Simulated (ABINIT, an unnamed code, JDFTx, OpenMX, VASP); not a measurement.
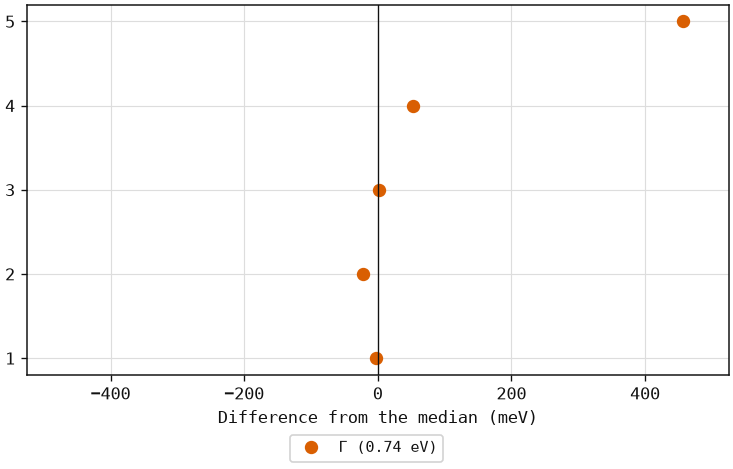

Lowest conduction level at Γ, counted from the valence-band top at Γ, for wurtzite ZnO, space group P6_3mc, 4 atoms in the cell; a = 3.249 Å, c = 5.206 Å (hexagonal axes). Five programs ran LDA (no spin polarisation, no spin-orbit coupling) on the same cell and 9×9×5 k mesh. The plot shows each result less the median of the plane-wave runs, which the legend gives. The cell is at −7 GPa in the unnamed code.

The programs are ABINIT, the unnamed code, JDFTx, OpenMX and VASP. Which number lies farthest out, and which program is it likely to be?

Answer. Number 5, off by +457 meV at Γ; it is OpenMX (local basis). The numbers: 1 the unnamed code; 2 ABINIT; 3 VASP; 4 JDFTx; 5 OpenMX.

The plane-wave programs (unnamed code, VASP, JDFTx and ABINIT) agree within 75 meV at this point; their potentials differ as well, also in the shells treated as valence. OpenMX departs by +457 meV (at Γ).

```csv
program,kind,valence electrons,Γ (eV)
unnamed code,plane waves,36,0.738
ABINIT,plane waves,36,0.718
VASP,plane waves,36,0.742
JDFTx,plane waves,52,0.792
OpenMX,local basis,52,1.197
```

Settings. Unnamed-code PAW, 420 eV cutoff, Fermi-Dirac smearing of 0.05 eV (unnamed code). JTH PAW LDA v2.0, 626 eV cutoff, Fermi-Dirac smearing of 0.05 eV (ABINIT). VASP PAW LDA potentials, release 64 (Zn, O), 520 eV cutoff, Fermi-Dirac smearing of 0.05 eV (VASP 6.6.1). PseudoDojo-SR-LDA-0.4.1-standard, 1143 eV cutoff, Fermi-Dirac smearing of 0.05 eV (JDFTx). OpenMX 2013 LDA set, Zn6.0H-s3p2d2, O6.0-s2p2d1, fixed grid of 36 × 36 × 70 points, Fermi-Dirac smearing of 0.05 eV (OpenMX 3.8.5).

LDA, GGA and most meta-GGA functionals understate gaps. The unnamed code: the PAW data sets were made with another functional. OpenMX: the basis of atomic orbitals isn't converged, which shifts gaps and empty levels.

How long it took:

- unnamed code: 3.7 s of wall time on 2 threads of an Intel Xeon 6975P-C (Granite Rapids), started by `dft run input.yaml --threads 2 --pin off --max-ram 5120MiB --backend cpu --events-out ev --progress --plain --runs-dir out`.
- ABINIT: on 1 thread of an Arm Neoverse V2, started by `abinit run.abi > log 2>&1`.
- JDFTx: on 1 thread of an Arm Neoverse V2, started by `jdftx -c 1 -i ZnO.in -o ZnO.out`.
- OpenMX: on 1 thread of an AMD EPYC 7R43 (Zen 3), started by `openmx ZnO.dat -nt 1 > ZnO.std`.
- VASP: on 1 core of an Intel Xeon 6975P-C (Granite Rapids), started by `mpirun -np 1 vasp_std > vasp.out`.

Time is that of a single run on a host shared with other jobs, which can slow it. A run may also have computed things that aren't shown. The unnamed code was a development build.
